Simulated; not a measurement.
Consider SiO2.

```cif
data_structure
_symmetry_space_group_name_H-M 'P 1'
_symmetry_Int_Tables_number 1
_cell_length_a 9.0105
_cell_length_b 9.0105
_cell_length_c 5.2730
_cell_angle_alpha 90.000
_cell_angle_beta 90.000
_cell_angle_gamma 90.000
_cell_volume 428.11
loop_
_atom_site_label
_atom_site_type_symbol
_atom_site_fract_x
_atom_site_fract_y
_atom_site_fract_z
_atom_site_occupancy
Si1 Si 0.17693 0.17693 0.00000 1
Si2 Si 0.67693 0.67693 0.50000 1
Si3 Si 0.17693 0.82307 0.00000 1
Si4 Si 0.67693 0.32307 0.50000 1
Si5 Si 0.82307 0.17693 0.00000 1
Si6 Si 0.32307 0.67693 0.50000 1
Si7 Si 0.32307 0.32307 0.50000 1
Si8 Si 0.82307 0.82307 0.00000 1
O1 O 0.25000 0.25000 0.25000 1
O2 O 0.75000 0.75000 0.75000 1
O3 O 0.25000 0.75000 0.25000 1
O4 O 0.75000 0.25000 0.75000 1
O5 O 0.75000 0.25000 0.25000 1
O6 O 0.25000 0.75000 0.75000 1
O7 O 0.25000 0.25000 0.75000 1
O8 O 0.75000 0.75000 0.25000 1
O9 O 0.20945 0.00000 0.00000 1
O10 O 0.70945 0.50000 0.50000 1
O11 O 0.00000 0.79055 0.00000 1
O12 O 0.50000 0.29055 0.50000 1
O13 O 0.00000 0.20945 0.00000 1
O14 O 0.50000 0.70945 0.50000 1
O15 O 0.79055 0.00000 0.00000 1
O16 O 0.29055 0.50000 0.50000 1
```

Space group I4/mmm; a cell that goes back to a database of computed crystals (as listed there, or changed since), not necessarily the ambient phase.

These are results of DFT PBE, scalar-relativistic, plane waves, PAW, not measurements.

What will maps of the valence pseudo-density and electron localisation function show?

Answer. Si–O (1.61 Å): the density is about 1.2 e/Å³ at the midpoint; the ELF peaks at about 0.85 between the atoms, as expected for a short, strongly polar bond.

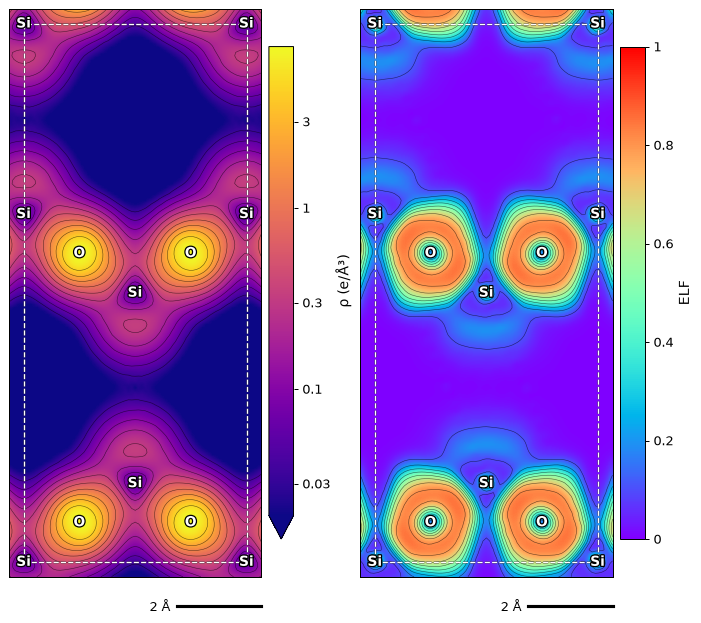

Computed valence pseudo-density and electron localisation function on the (11̄0) plane of the conventional cell, in this order. 

In a PAW calculation such maps are meaningful between the atoms, not at the nuclei.

Cost: the PBE single point behind this (12 atoms in its input) needed 45 s of wall time on 2 threads of Intel Xeon at 2.6 GHz (Ice Lake), with a peak memory of 0.97 GiB. Command: `dft run input.yaml --threads 2 --pin off --max-ram 5120MiB --backend cpu --events-out ev --progress --plain --runs-dir out`. The host was shared, so the time is rough. The program was a development build.
